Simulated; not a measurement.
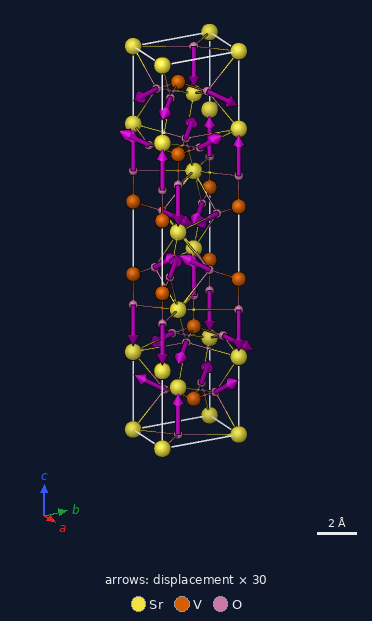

This is a relaxation of crystalline Sr$_{3}$V$_{2}$O$_{8}$ (set up in R-3m). The starting structure is drawn; purple arrows show the displacements, 30 times their true length.

A ball-and-stick model of the conventional cell (3 times the calculation's cell), seen slightly off an axis. Lengths and directions refer to the drawn axes.

Level of theory: DFT, PBE, plane-wave PAW, default files, scalar-relativistic, frozen cores. Set-up: plane-wave cutoff 420 eV; k-point mesh 5 × 5 × 5; occupations fermi dirac; smearing width 0.02 eV; no spin polarisation; potentials kind: paw, frozen_core: stored; atoms relaxed in a fixed cell; force threshold 0.02 eV/Å; at most 60 steps.

**Atoms of which element are displaced furthest, and by how much?**

Oxygen: up to 0.073 Å, against 0.012 Å for strontium.

**What did the optimiser do to the structure, and how much energy did it gain?**

The largest moves, 0.073 Å, are those of O atoms. Largest moves by element: O 0.073 Å, Sr 0.012 Å, V 0.010 Å. The cell stays as it was. Near-neighbour distances that change, for instance: O–V 1.616 → 1.699 Å, O–Sr 2.658 → 2.591 Å, O–Sr 2.464 → 2.403 Å, O–V 1.663 → 1.722 Å. Bond angles that change, for instance: O–Sr–O 112.5° → 114.7°, O–Sr–O 67.5° → 65.3°. The space group stays R-3m (No. 166). The energy falls by 63.9 meV per atom in 5 accepted moves (6 points after the start). The largest force component goes from 4.1 to 0.0045 eV/Å. The line search rejected the trial step at point 2 of the run, counted from 0. Cost: 53 s on 1 thread of Intel(R) Xeon(R) 6975P-C (Granite Rapids), with other jobs on the host, peak memory 0.59 GiB.
